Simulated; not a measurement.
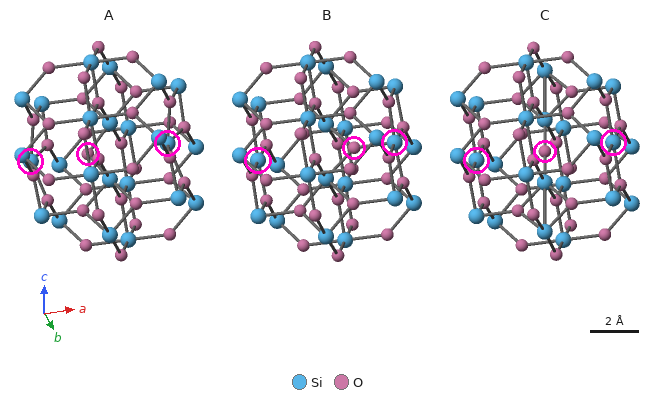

3 geometries from a converged minimum-energy path of SiO2 with an O vacancy (23 atoms in the cell), shuffled. The picture is a ball-and-stick view of the atoms within 4.8 Å of the middle of the path, seen from a free direction. The atoms that move most are ringed. Bonds to atoms that aren't drawn are left out.

The calculation used DFT PBE-D3(BJ), scalar-relativistic, plane waves, PAW. Set-up: plane-wave cutoff 420 eV; k-point mesh 2 × 2 × 2; Fermi-Dirac smearing 0.05 eV; 5 movable images; climbing image; force threshold 0.03 eV/Å; iteration limit 52; spring constant 1.0 eV/Å²; starting path by image-dependent pair potential.

One of them is the converged climbing image. Which?

C. In order along the path, whose images run from 0 to 6: A (image 1, +0.08 eV), C (image 3, +5.15 eV), B (image 6, 0.00 eV). An O atom travels furthest, 2.39 Å from end to end, along +a, on a straight line. At the highest image its nearest neighbour (Si) is 1.51 Å away, against 1.77 Å at the start, and the surrounding atoms stand up to 0.21 Å off the mean of their end positions. Breaking: O–Si (1.77 → 4.21 Å).

Limits of the set-up: the k-point mesh may be coarse for a cell with partly filled bands; the periodic images lie only 5.4 Å apart, so the values are limited by the cell's size.

The run took 14 min on 1 thread of Arm Neoverse V2, with other jobs on the host, peak memory 0.74 GiB.

PAW datasets: the set soft_1.
